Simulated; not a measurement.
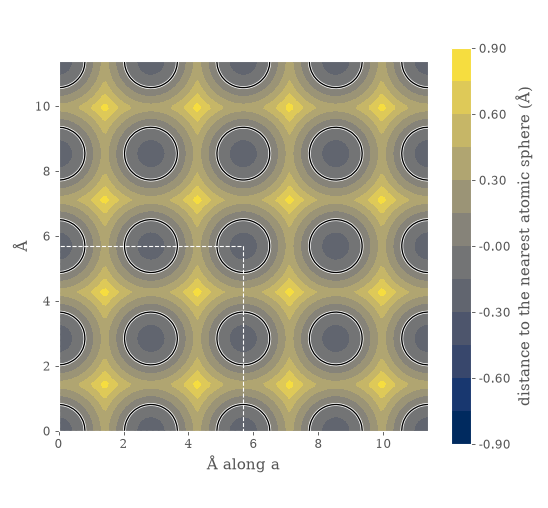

Map of the distance to the nearest atomic sphere in TlF (Fm-3m, No. 225), computed on the section z = 0.250 (parallel to a and b; the dashed line is one cell). The black line marks the spheres' surfaces; positive values are empty space; unlabelled circles belong to atoms above or below the section.

Atoms are hard spheres with Shannon crystal radii (six-coordinate where tabulated): Tl 1.64 Å, F 1.19 Å.

Source of the atomic positions: the end point of a relaxation with DFT PBE, scalar-relativistic, plane waves, PAW.

```cif
data_structure
_symmetry_space_group_name_H-M 'Fm-3m'
_symmetry_Int_Tables_number 225
_cell_length_a 5.6885
_cell_length_b 5.6885
_cell_length_c 5.6885
_cell_angle_alpha 90.000
_cell_angle_beta 90.000
_cell_angle_gamma 90.000
_cell_volume 184.07
loop_
_atom_site_label
_atom_site_type_symbol
_atom_site_symmetry_multiplicity
_atom_site_Wyckoff_symbol
_atom_site_fract_x
_atom_site_fract_y
_atom_site_fract_z
_atom_site_occupancy
Tl1 Tl 4 a 0.00000 0.00000 0.00000 1
F1 F 4 b 0.50000 0.00000 0.00000 1
```

Question: Where is the largest hole in this section, and how large is it?

Answer: At 0.250, 0.250, 0.250 (fractional), where the distance reaches 0.82 Å; it is enclosed by 4 Tl (then 4 F) in a tetrahedral arrangement. It is the largest hole of the crystal.

Question: How much of the crystal lies outside the spheres?

Answer: About 45 % of the cell's volume, and 74 % of this section's area.

Question: What can pass through?

Answer: The largest sphere that fits anywhere has a diameter of 1.65 Å; the largest that can travel through the crystal, about 0.8 Å.

The PBE cell relaxation behind this (2 atoms in its input) took 12 s of wall time on one thread (processor not recorded). Launch command: `dft run input.yaml --threads 1 --pin off --max-ram 2560MiB --backend cpu --events-out ev --progress --plain --runs-dir out`. The program was a development build.
